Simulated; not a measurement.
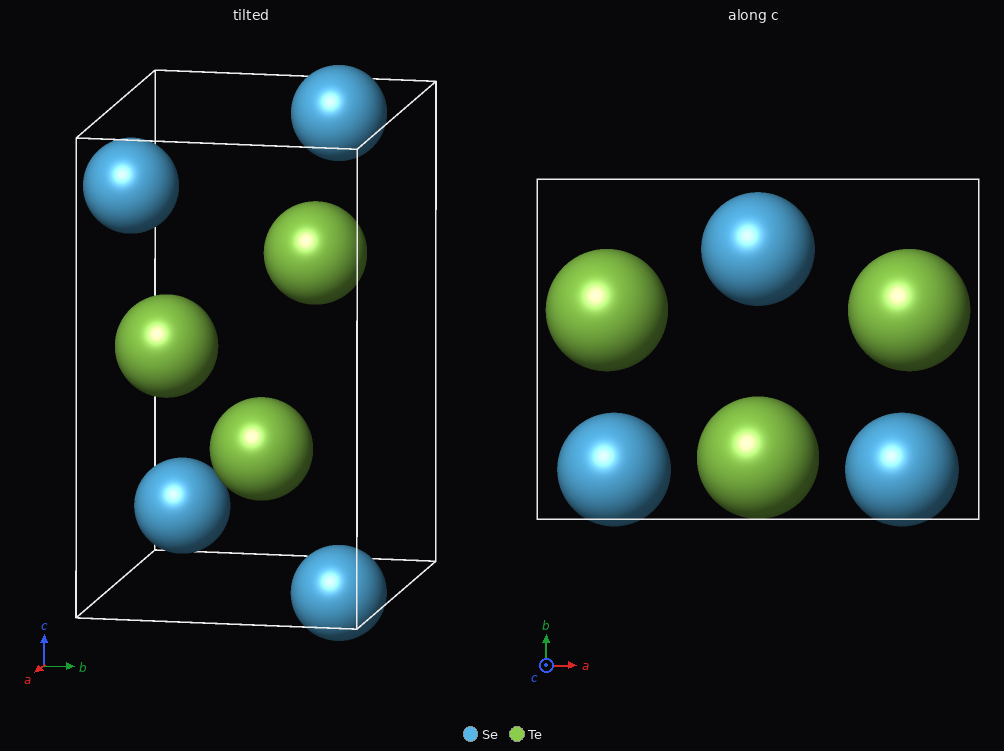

Spheres-only representation of a periodic structure, projected slightly off an axis and along the c axis. The wireframe shows the conventional unit cell.

What is the chemical formula?

TeSe. The cell holds 3 Te, 3 Se, counting shared atoms by their share.

What are the crystal system and the lattice centring?

Primitive monoclinic.

Which of the 230 space groups is it?

P2 (No. 3), with Se on 2e, Te on 2e, Te on 1d and Se on 1c.

The cell started as a structure as deposited in the Crystallography Open Database, with elements exchanged, so it need not be a known form of the compound. A relaxation with the program, DFT PBE+D3(BJ), scalar-relativistic, plane waves, PAW gave the geometry drawn.

Timing: the PBE+D3(BJ) cell relaxation behind this (6 atoms in its input) took 5.7 min (wall time) on one thread of Intel Xeon 6975P-C (Granite Rapids), with a peak memory of 0.94 GiB. The host was shared, and the program was a development build.
